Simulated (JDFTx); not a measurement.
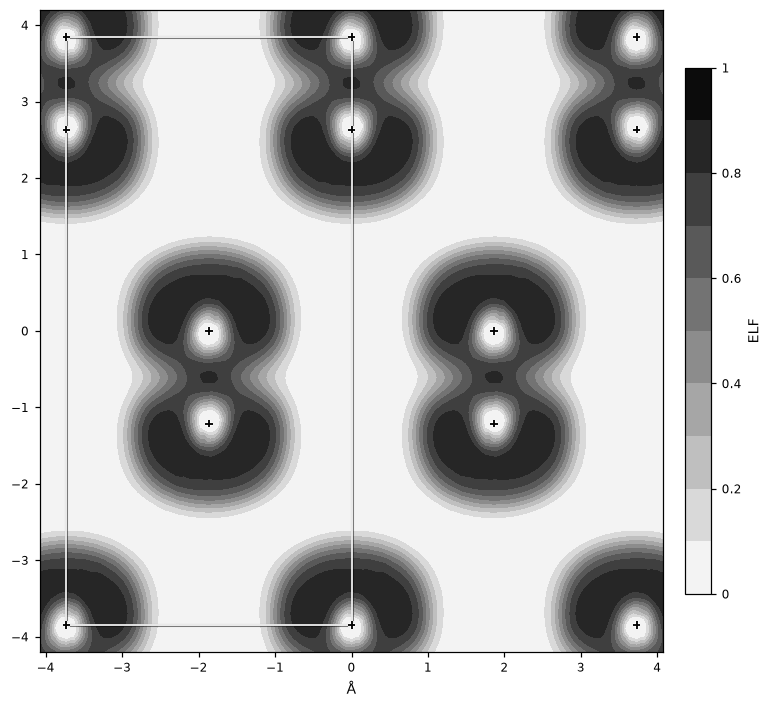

The ELF on a plane through atoms (crosses mark nuclei in the plane).

All numbers below come from Kohn-Sham DFT of a periodic cell, PBE, PseudoDojo-SR-PBE-0.5-standard in JDFTx.

Candidates:
A. O, a = 2.96 Å, b = 3.73 Å, c = 7.69 Å, α = 90.00°, β = 90.00°, γ = 90.00°. Space group Fmmm; a cell that goes back to a database of computed crystals (as listed there, or changed since), not necessarily the ambient phase; not relaxed (largest force 0.4 eV/Å).
B. ScB2, a = 3.19 Å, b = 3.19 Å, c = 3.57 Å, α = 90.00°, β = 90.00°, γ = 120.00°. Space group P6/mmm; computed pressure about −8 GPa in this cell.
C. TaN, a = 4.42 Å, b = 4.42 Å, c = 4.42 Å, α = 90.00°, β = 90.00°, γ = 90.00°. Space group Fm-3m; a cell that goes back to a database of computed crystals (as listed there, or changed since), not necessarily the ambient phase.

### Which system is this?

Candidate A: O on the (100) plane of the conventional cell, which holds O. O–O (1.21 Å): the ELF peaks at about 0.80 between the atoms (inside overlapping core regions, so only a guide); localised, covalent bonding.

Wall time of the runs: PBE single point (2 atoms), 60 s; PBE equation of state (2 runs, 2 to 3 atoms), 97 s to 11 min each. They ran on one thread of Arm Neoverse V1 or Arm Neoverse V2. Launch command of the longest: `jdftx -c 1 -i O.in -o O.out`. The times give a sense of scale, and aren't a controlled comparison. The hosts were shared with other jobs, which can slow a run.
